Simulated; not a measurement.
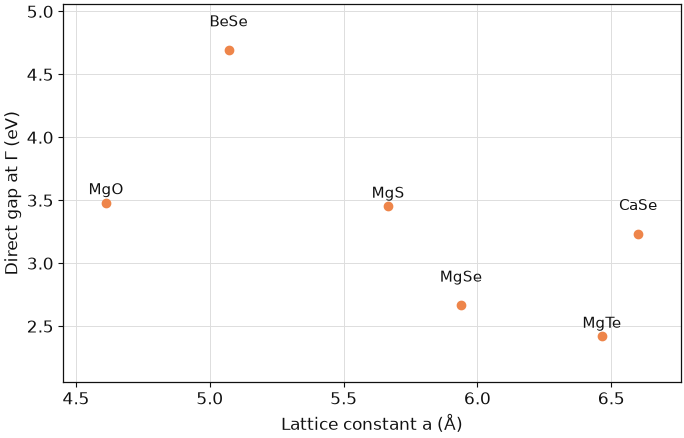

Direct gap at Γ, for six zincblende crystals against the lattice constant, each in its database cell. All by the program with PBE, without spin-orbit coupling, no moments; potentials: built-in PAW.

### Does the value at Γ follow the lattice constant?

Loosely: it tends to fall by about 0.6 eV per Å (correlation −0.63). More than one element changes from compound to compound, so size isn't the only cause. The lowest value is 2.42 eV (MgTe) and the highest 4.69 eV (BeSe).

```
compound  a (Å)    k mesh  Γ (eV)  smallest gap found (eV)
     MgO  4.612  10×10×10    3.48                     3.48
    BeSe  5.070     9×9×9    4.69                     2.62
     MgS  5.666     8×8×8    3.45                     3.45
    MgSe  5.938     8×8×8    2.67                     2.67
    MgTe  6.464     7×7×7    2.42                     2.42
    CaSe  6.600     7×7×7    3.23                     3.15
```

LDA, GGA and most meta-GGA functionals understate gaps. Spin-orbit coupling is left out, which matters for Te and Se. The usual form of MgO is rocksalt. The usual form of MgS is rocksalt. The usual form of MgSe is rocksalt. The usual form of MgTe is wurtzite or NiAs-type. The usual form of CaSe is rocksalt. The cells aren't all at rest for this functional, so they lie at different pressures. In BeSe and CaSe the smallest gap is indirect or lies off these points.

Run times: 6 timed runs behind this (PBE single point; inputs of 2 atoms) needed 0.94 to 1.3 s of wall time each (median 1.1 s), on 1 to 2 threads of various Arm Neoverse and Intel Xeon processors. Launch command of the longest: `dft run input.yaml --threads 1 --pin off --max-ram 3584MiB --backend cpu --events-out ev --progress --plain --runs-dir out`. The hosts were shared, so the times are rough. The program was a development build.
